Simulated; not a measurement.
# NbN: energy against total moment

Aim: map the free energy of NbN against its total moment. A free run comes first, then runs with N↑ − N↓ held fixed. NbN is taken in its deposited structure (space group P-6m2), 2 atoms in the cell. Source: COD entry 1539262; the sample's temperature and pressure aren't taken into account.

Computed with an electronic-structure code (DFT r2SCAN+U, PAW, plane waves, scalar-relativistic; U − J = 1 eV on Nb d, unless a step's input says otherwise).

## (1) Starting point

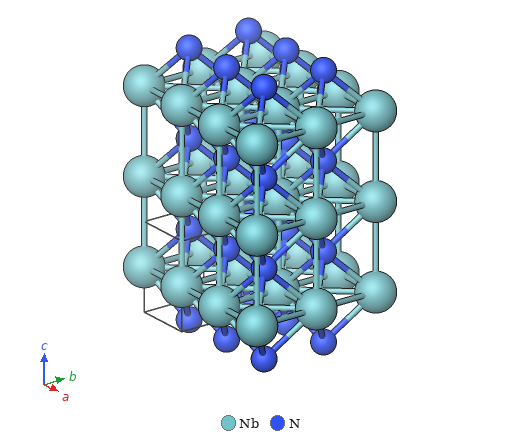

Start, viewed slightly off an axis; niobium teal, nitrogen blue. 3×2×3 cells are drawn. Atoms on the faces are drawn again on the opposite ones.

Coordinates:

```cif
data_structure
_symmetry_space_group_name_H-M 'P-6m2'
_symmetry_Int_Tables_number 187
_cell_length_a 2.9400
_cell_length_b 2.9400
_cell_length_c 2.7900
_cell_angle_alpha 90.000
_cell_angle_beta 90.000
_cell_angle_gamma 120.000
_cell_volume 20.88
loop_
_atom_site_label
_atom_site_type_symbol
_atom_site_symmetry_multiplicity
_atom_site_Wyckoff_symbol
_atom_site_fract_x
_atom_site_fract_y
_atom_site_fract_z
_atom_site_occupancy
Nb1 Nb 1 b 0.00000 0.00000 0.50000 1
N1 N 1 e 0.66667 0.33333 0.00000 1
```

In tables a label like N2 counts atoms in the order of input.yaml; a structure file may count by element.

Each fixed run starts with its moment spread in parallel over the d and f atoms; the search for lower states is off.

Site moments are integrals over atomic spheres and don't add up to the total.

## (2) Usual moment, free total moment

input.yaml reads:

```yaml
crystal:
  lattice:
    - [2.93999797, 0.0, 0.0]
    - [-1.46999899, 2.54611293, 0.0]
    - [0.0, 0.0, 2.79]
  atoms:
    - { symbol: Nb, position: [0.0, 0.0, 0.5], spin: 1.0 }
    - { symbol: "N", position: [0.66666667, 0.33333333, 0.0] }
magnetization:
  spin_polarized: true
hamiltonian:
  xc: r2scan
  pseudopotentials: { kind: paw }
  hubbard: { sites: [{ species: Nb, l: d, u_eff: 1.0 }] }
basis:
  ecutwfc: 500
kpoints:
  mp_grid: { grid: [9, 9, 8] }
scf:
  occupations: { method: fermi_dirac, width: 0.03 }
  lower_state_search: "off"
output:
  forces: true
  stress: true
```

The program printed, shortened:

```text
Nb: projections on atomic orbitals take those of the free atom [Ar 3d10] 4s2 4p6 4d4 5s1, of charge +0.00 (hamiltonian.pseudopotentials.projection_atoms); the dataset's partial waves leave at most 4.9e-6 of an orbital's norm unspanned inside its sphere
N: projections on atomic orbitals take those of the free atom [He] 2s2 2p3, of charge +0.00 (hamiltonian.pseudopotentials.projection_atoms); the dataset's partial waves leave at most 9.3e-9 of an orbital's norm unspanned inside its sphere
[...]
Pseudopotentials: kind: paw
Pseudopotential: Nb, paw, valence charge 13, recommended cutoff 500 eV (meta_gga), Nb.paw
Pseudopotential: N, paw, valence charge 5, recommended cutoff 500 eV (meta_gga), N.paw
Functional definition: r2SCAN
[...]
Crystal: 2 atoms, lattice volume = 20.885 Å³
Basis set: ecut = 500 eV, 527 PW (Γ), exchange–correlation on 96×96×96 points (64 copies of the dense FFT grid, shifted against one another)
Bands: 14, of which v1, the nominal top of the filled ones, is band 9 counted from 1 (8 counted from 0)
Symmetry: 12 space group operations
Space group: P-6m2 (ITA 187), of the structure as read, at distance tolerance 2.8e-5 Å
Magnetic group: BNS 187.209 (UNI 1439), of the structure as read, at distance tolerance 2.8e-5 Å
k-points: 60 of 648 (time reversal used)
[...]
Starting moments: Σ|m| = 1 μB on 1 of 2 sites
[...]
WARN: the starting moments were not kept: the SCF closed with an absolute magnetisation of 1.5e-6 μB, where they sum to 1 μB in size (1 site). That is at most 0.1 of that sum. Measured as dr2_m measures the in/out step, that magnetisation stands 5.5e-13 eV from none, at or under the [...]
the last iteration of the SCF fills more bands at one k-point than at another: 9 at σ=↑ k=0 and 10 at σ=↑ k=3; 9 at σ=↓ k=0 and 10 at σ=↓ k=3 (a band counts as filled where it holds over half of its capacity, the bands of one level by their mean; [...]
this state was not tested for a lower state beside it, because the mixer in use, unlike msr1, does not test its closes by its own steps (another_mixer; see scf.mixing.algorithm and scf.lower_state_search)
SCF converged after 17 iterations
Magnetization: -0.0000 μB (9.0000 up, 9.0000 down)
Absolute magnetization: 0.0000 μB (∫|ρ↑−ρ↓|, with the PAW one-centre terms)
Spin contamination: 0.0000 ħ² per cell (⟨S²⟩ above its minimum at these occupations)
Per-site moments (μB) at R_I (Å): [(1.285579739204695e-7, 0.9063011790034896), (7.321952354451671e-8, 0.9063011790034896)]
Free energy (F): -4949.892446 eV
[...]
E sigma→0 (E₀):  -4949.892122 eV
Entropy (-TS):   -0.000649 eV (-0.324 meV/atom)
Fermi energy:    20.031547 eV
[...]
--- Forces (eV/Å), atoms counted from 1 ---
  atom   1  Nb     0.00000000     0.00000000    -0.00000000
  atom   2  N      0.00000000     0.00000000    -0.00000000
[...]
--- Stress (GPa, compression-positive) ---
        9.380087      -0.000000       0.000000
       -0.000000       9.380087       0.000000
        0.000000       0.000000      29.122321
  P = ⅓ Tr σ = 15.9608 GPa (159.608 kbar)
Occupation matrices written to <dir>
```

Wall time 9.2 s (2 threads of an Arm CPU, shared host); peak memory 0.39 GiB.

Moments: Nb1 0.00 μB; total 0.00 μB per cell.

## (3) Total moment fixed at 0 μB

input.yaml, as its differences from that of step 2:

```diff
@@ -6,3 +6,3 @@
   atoms:
-    - { symbol: Nb, position: [0.0, 0.0, 0.5], spin: 1.0 }
+    - { symbol: Nb, position: [0.0, 0.0, 0.5] }
     - { symbol: "N", position: [0.66666667, 0.33333333, 0.0] }
@@ -10,2 +10,4 @@
   spin_polarized: true
+  initial_magnetization: 0
+  spin_locking: { lock_magnetization: hard }
 hamiltonian:
@@ -21,2 +23,3 @@
   lower_state_search: "off"
+  max_iter: 150
 output:
```

The program printed, shortened:

```text
Warning: output.stress: scf.convergence.dr2_threshold = 1e-7 eV (the SCF's general default) is looser than the 2e-10 eV advised for a printed stress (1e-10 eV for each atom of the cell: 2). What an SCF threshold leaves in a stress goes as its square root, and in the free energy as the [...]
[... 14 lines as in an earlier run ...]
Bands: 13, of which v1, the nominal top of the filled ones, is band 9 counted from 1 (8 counted from 0)
[... 13 lines as in an earlier run ...]
SCF iter   1: F=—  HF=-4950.186353 eV  |F-HF|=—  |Δ(HF+E_count)|=         —  Δρ=5.20e-2 (↑5.20e-2 ↓5.20e-2)  dr2=2.77e0  dr2_τ=9.45e-2  dr2_m=0.00e0  M=0.000 μB ∫|m|=0.000 μB  β_m=0.30  ethr=3.10e-3  ⟨swp⟩=5.8  Hψ=4011  notcnv=0
[...]
SCF iter   7: F=-4949.892446 eV  HF=-4949.892446 eV  |F-HF|=1.23e-9  |Δ(HF+E_count)|=   7.26e-7  Δρ=4.36e-6 (↑4.36e-6 ↓4.36e-6)  dr2=9.91e-9  dr2_τ=2.01e-10  dr2_m=0.00e0  M=0.000 μB ∫|m|=0.000 μB  ethr=5.56e-10  ⟨swp⟩=4.3  Hψ=2622  notcnv=0
[... 1 line as in an earlier run ...]
[...]
SCF converged after 7 iterations
Stability checked in part: among states of this total moment the steps that led to this state did not find it unstable. No probe was made; neither looks for a lower state of another moment (fixed_total_moment; see scf.lower_state_search)
Magnetization: 0.0000 μB (9.0000 up, 9.0000 down)
Absolute magnetization: 0.0000 μB (∫|ρ↑−ρ↓|)
Spin contamination: 0.0000 ħ² per cell (⟨S²⟩ above its minimum at these occupations)
Per-site moments (μB) at R_I (Å): [(0.0, 0.9063011790034896), (0.0, 0.9063011790034896)]
Free energy (F): -4949.892446 eV
[...]
E sigma→0 (E₀):  -4949.892122 eV
Entropy (-TS):   -0.000649 eV (-0.324 meV/atom)
Fermi energy:    20.031599 (↑ 20.031599, ↓ 20.031599) eV
[...]
--- Forces (eV/Å), atoms counted from 1 ---
  atom   1  Nb    -0.00000000     0.00000000    -0.00000000
  atom   2  N      0.00000000     0.00000000    -0.00000000
[...]
--- Stress (GPa, compression-positive) ---
        9.379898       0.000000       0.000000
       -0.000000       9.379898       0.000000
        0.000000       0.000000      29.122948
  P = ⅓ Tr σ = 15.9609 GPa (159.609 kbar)
Occupation matrices written to <dir>
```

Wall time 2.5 s (2 threads of an Arm CPU, shared host); peak memory 0.37 GiB.

Moments: Nb1 0.00 μB; total 0.00 μB per cell; the free energy is that of step 2 within 0.5 meV.

## (4) Total moment fixed at 4 μB

input.yaml, as its differences from that of step 3:

```diff
@@ -6,3 +6,3 @@
   atoms:
-    - { symbol: Nb, position: [0.0, 0.0, 0.5] }
+    - { symbol: Nb, position: [0.0, 0.0, 0.5], spin: 4.0 }
     - { symbol: "N", position: [0.66666667, 0.33333333, 0.0] }
@@ -10,3 +10,3 @@
   spin_polarized: true
-  initial_magnetization: 0
+  initial_magnetization: 4
   spin_locking: { lock_magnetization: hard }
```

The program printed, shortened:

```text
Warning: This run holds its total moment fixed (magnetization.spin_locking.lock_magnetization: hard) and mixes its density by anderson or broyden (scf.mixing.algorithm, typed or taken by auto). Slabs with a fixed moment have converged under broyden above another state at the same moment, [...]
[... 15 lines as in an earlier run ...]
Bands: 15, of which v1, the nominal top of the filled ones, is band 9 counted from 1 (8 counted from 0)
[... 12 lines as in an earlier run ...]
Starting moments: Σ|m| = 4 μB on 1 of 2 sites
[... 2 lines as in an earlier run ...]
[...]
SCF iter   1: F=—  HF=-4939.311175 eV  |F-HF|=—  |Δ(HF+E_count)|=         —  Δρ=1.12e-1 (↑1.01e-1 ↓1.12e-1)  dr2=1.93e-1  dr2_τ=2.07e-1  dr2_m=2.11e0  M=4.000 μB ∫|m|=4.000 μB  β_m=1.20  ethr=1.07e-3  ⟨swp⟩=1.0  Hψ=12019  notcnv=0
[...]
[... 1 line as in an earlier run ...]
SCF converged after 12 iterations
Magnetization: 4.0000 μB (11.0000 up, 7.0000 down)
Absolute magnetization: 4.0000 μB (∫|ρ↑−ρ↓|, with the PAW one-centre terms)
Spin contamination: 0.0049 ħ² per cell (⟨S²⟩ above its minimum at these occupations)
Per-site moments (μB) at R_I (Å): [(1.562399458707789, 0.9063011790034896), (1.0406810614395685, 0.9063011790034896)]
Free energy (F): -4941.271158 eV
[...]
E sigma→0 (E₀):  -4941.268511 eV
Entropy (-TS):   -0.005296 eV (-2.648 meV/atom)
Fermi energy:    19.740933 (↑ 23.307009, ↓ 16.174856) eV
[... 19 lines left out: energy terms ...]
--- Forces (eV/Å), atoms counted from 1 ---
  atom   1  Nb    -0.00000000     0.00000000    -0.00000000
  atom   2  N     -0.00000000     0.00000000    -0.00000000
[...]
--- Stress (GPa, compression-positive) ---
       86.021083      -0.000000       0.000000
       -0.000000      86.021083      -0.000000
        0.000000      -0.000000     123.997930
  P = ⅓ Tr σ = 98.6800 GPa (986.800 kbar)
Occupation matrices written to <dir>
```

Run time: 6.3 s. Hardware: 2 threads of an Arm CPU, shared host; peak memory 0.39 GiB.

Site moments Nb1 1.56, N2 1.04 μB, total 4.00 μB; the free energy is 8621 meV per cell above that of step 2.

## (5) Total moment fixed at 2 μB

input.yaml, as its differences from that of step 4:

```diff
@@ -6,3 +6,3 @@
   atoms:
-    - { symbol: Nb, position: [0.0, 0.0, 0.5], spin: 4.0 }
+    - { symbol: Nb, position: [0.0, 0.0, 0.5], spin: 2.0 }
     - { symbol: "N", position: [0.66666667, 0.33333333, 0.0] }
@@ -10,3 +10,3 @@
   spin_polarized: true
-  initial_magnetization: 4
+  initial_magnetization: 2
   spin_locking: { lock_magnetization: hard }
```

The program printed, shortened:

```text
[... 29 lines as in an earlier run ...]
Starting moments: Σ|m| = 2 μB on 1 of 2 sites
[... 2 lines as in an earlier run ...]
SCF iter   1: F=—  HF=-4947.501737 eV  |F-HF|=—  |Δ(HF+E_count)|=         —  Δρ=7.42e-2 (↑7.42e-2 ↓6.14e-2)  dr2=2.86e0  dr2_τ=1.29e-1  dr2_m=4.01e-1  M=2.000 μB ∫|m|=2.000 μB  β_m=1.20  ethr=3.10e-3  ⟨swp⟩=5.8  Hψ=8518  notcnv=0
[...]
SCF iter  11: F=-4947.618474 eV  HF=-4947.618474 eV  |F-HF|=2.71e-8  |Δ(HF+E_count)|=   8.25e-8  Δρ=6.91e-6 (↑6.91e-6 ↓6.68e-6)  dr2=1.65e-8  dr2_τ=3.24e-10  dr2_m=2.16e-10  M=2.000 μB ∫|m|=2.001 μB  ethr=3.24e-10  ⟨swp⟩=2.2  Hψ=5375  notcnv=0
the last iteration of the SCF fills more bands at one k-point than at another: 9 at σ=↑ k=0 and 12 at σ=↑ k=55; 8 at every k-point of σ=↓ (a band counts as filled where it holds over half of its capacity, the bands of one level by their mean; [...]
[... 1 line as in an earlier run ...]
SCF converged after 11 iterations
Magnetization: 2.0000 μB (10.0000 up, 8.0000 down)
Absolute magnetization: 2.0010 μB (∫|ρ↑−ρ↓|, with the PAW one-centre terms)
Spin contamination: 0.0126 ħ² per cell (⟨S²⟩ above its minimum at these occupations)
Per-site moments (μB) at R_I (Å): [(1.0123438201444437, 0.9063011790034896), (0.0864683955232064, 0.9063011790034896)]
Free energy (F): -4947.618474 eV
[...]
E sigma→0 (E₀):  -4947.617742 eV
Entropy (-TS):   -0.001464 eV (-0.732 meV/atom)
Fermi energy:    20.111104 (↑ 22.240268, ↓ 17.858587) eV
[...]
--- Forces (eV/Å), atoms counted from 1 ---
  atom   1  Nb     0.00000000     0.00000000    -0.00000000
  atom   2  N      0.00000000     0.00000000    -0.00000000
[...]
--- Stress (GPa, compression-positive) ---
       40.170775      -0.000000       0.000000
       -0.000000      40.170775      -0.000000
        0.000000      -0.000000      49.216951
  P = ⅓ Tr σ = 43.1862 GPa (431.862 kbar)
Occupation matrices written to <dir>
```

Wall time 5.7 s (2 threads of an Arm CPU, shared host); peak memory 0.39 GiB.

Moments: Nb1 1.01 μB; total 2.00 μB per cell; the free energy is 2274 meV per cell above that of step 2.

## (6) Usual moment scaled by 0.1, free total moment

input.yaml, as its differences from that of step 5:

```diff
@@ -6,3 +6,3 @@
   atoms:
-    - { symbol: Nb, position: [0.0, 0.0, 0.5], spin: 2.0 }
+    - { symbol: Nb, position: [0.0, 0.0, 0.5], spin: 0.1 }
     - { symbol: "N", position: [0.66666667, 0.33333333, 0.0] }
@@ -10,4 +10,2 @@
   spin_polarized: true
-  initial_magnetization: 2
-  spin_locking: { lock_magnetization: hard }
 hamiltonian:
@@ -23,3 +21,2 @@
   lower_state_search: "off"
-  max_iter: 150
 output:
```

The program printed, shortened:

```text
[... 27 lines as in an earlier run ...]
Starting moments: Σ|m| = 0.1 μB on 1 of 2 sites
[... 2 lines as in an earlier run ...]
SCF iter   1: F=-4948.365622 eV  HF=-4950.184104 eV  |F-HF|=1.82e0  |Δ(HF+E_count)|=         —  Δρ=5.37e-2 (↑5.37e-2 ↓5.05e-2)  dr2=2.77e0  dr2_τ=9.48e-2  dr2_m=3.34e-3  M=0.007 μB ∫|m|=0.020 μB  β_m=0.30  ethr=3.10e-3  ⟨swp⟩=5.8  Hψ=8964  notcnv=0
[...]
spin-set hold released at iteration 7 (site moments contracting): the magnetisation degrees of freedom join the quasi-Newton model from the next iteration; the mixer history was flushed
[...]
SCF iter  15: F=-4949.892446 eV  HF=-4949.892446 eV  |F-HF|=1.09e-10  |Δ(HF+E_count)|=   1.06e-9  Δρ=4.47e-7 (↑4.47e-7 ↓3.68e-7)  dr2=3.93e-11  dr2_τ=1.22e-12  dr2_m=1.25e-11  M=-0.000 μB ∫|m|=0.000 μB  ethr=4.49e-12  ⟨swp⟩=1.0  Hψ=4475  notcnv=0
WARN: the starting moments were not kept: the SCF closed with an absolute magnetisation of 3.7e-6 μB, where they sum to 0.1 μB in size (1 site). That is at most 0.1 of that sum. Measured as dr2_m measures the in/out step, that magnetisation stands 5.0e-12 eV from none, at or under the [...]
[... 1 line as in an earlier run ...]
[...]
[... 1 line as in an earlier run ...]
SCF converged after 15 iterations
Magnetization: -0.0000 μB (9.0000 up, 9.0000 down)
Absolute magnetization: 0.0000 μB (∫|ρ↑−ρ↓|, with the PAW one-centre terms)
Spin contamination: 0.0000 ħ² per cell (⟨S²⟩ above its minimum at these occupations)
Per-site moments (μB) at R_I (Å): [(5.595547260520908e-7, 0.9063011790034896), (-1.7485416300258532e-6, 0.9063011790034896)]
Free energy (F): -4949.892446 eV
[...]
E sigma→0 (E₀):  -4949.892122 eV
Entropy (-TS):   -0.000649 eV (-0.324 meV/atom)
Fermi energy:    20.031546 eV
[... 19 lines left out: energy terms ...]
--- Forces (eV/Å), atoms counted from 1 ---
  atom   1  Nb     0.00000000     0.00000000    -0.00000000
  atom   2  N      0.00000000     0.00000000    -0.00000000
[...]
--- Stress (GPa, compression-positive) ---
        9.380110       0.000000       0.000000
        0.000000       9.380110       0.000000
        0.000000       0.000000      29.122249
  P = ⅓ Tr σ = 15.9608 GPa (159.608 kbar)
Occupation matrices written to <dir>
```

Wall time 8 s (2 threads of an Arm CPU, shared host); peak memory 0.39 GiB.

Moments: Nb1 0.00 μB; total 0.00 μB per cell; the free energy is that of step 2 within 0.5 meV.

## (7) Energy against moment

| M (μB/cell) | above lowest (meV/cell) | moments of Nb1 N2 (μB) | pressure (GPa) |
| --- | --- | --- | --- |
| 0.00 | 0 | 0.00 0.00 | 16.0 |
| 2.00 | 2274 | 1.01 0.09 | 43.2 |
| 4.00 | 8621 | 1.56 1.04 | 98.7 |

The 5 runs of this session took 32 s in all, from 2.5 s to 9.2 s each.

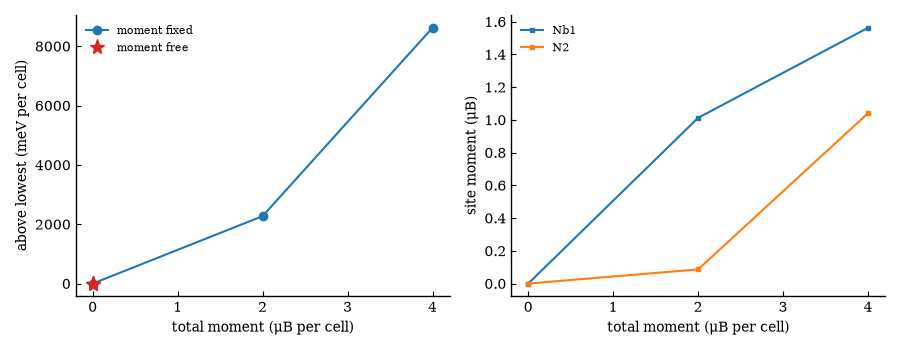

Free energy (left) and site moments (right) against the fixed total moment.

## (8) What came out

| quantity | value |
| --- | --- |
| lowest fixed-moment run | M = 0.00 μB, 0 meV above the lowest run |
| free runs end at | 0.00 μB (0 meV), 0.00 μB (0 meV) |
| cost of M = 0 (from this start; opposed moments can cost less) | 0 meV per cell |
| cost of the largest M | 8621 meV per cell at 4.00 μB |

In words: Among the fixed runs the energy is least at M = 0.00 μB. With the constraint off the moment settles at 0.00 μB, the lowest energy of all runs.
